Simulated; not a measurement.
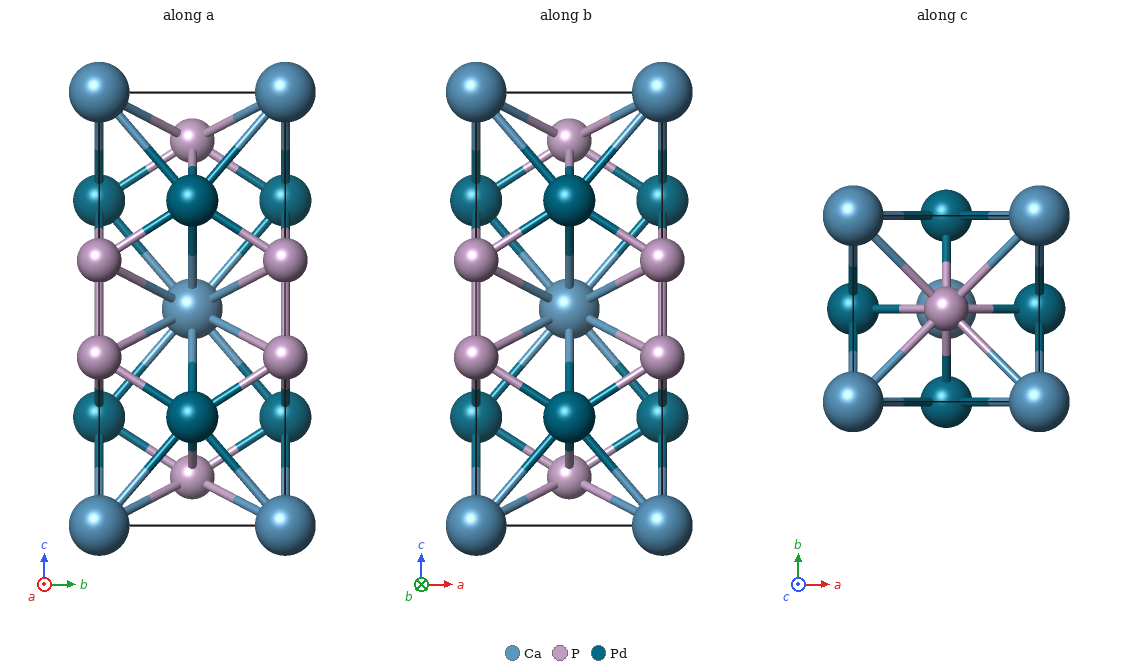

An orthographic ball-and-stick view of the structure, along the a axis, along the b axis and along the c axis. The conventional unit cell is drawn as a box.

The composition is CaP2Pd2.

Q: Give the prototype.

A: ThCr₂Si₂ type.

Q: Give the coordination environment of Ca.

A: Each Ca has eight P and eight Pd. Some metal-metal contacts may not be counted.

Q: Does the bonding give isolated units, chains, sheets or a framework?

A: The bonds build a three-dimensional framework.

The structure was taken from a structure listed in the Materials Project. Earlier steps of the study, as a rule a relaxation of our own, may have changed the cell and positions, so they can lie some per cent off the listed ones. It was the input of a calculation with the program.

Run time: the PBE single point behind this (5 atoms in its input) needed 5.4 s (wall time) on one thread of Arm Neoverse V1, with a peak memory of 0.39 GiB. The host was shared, and the program was a development build.
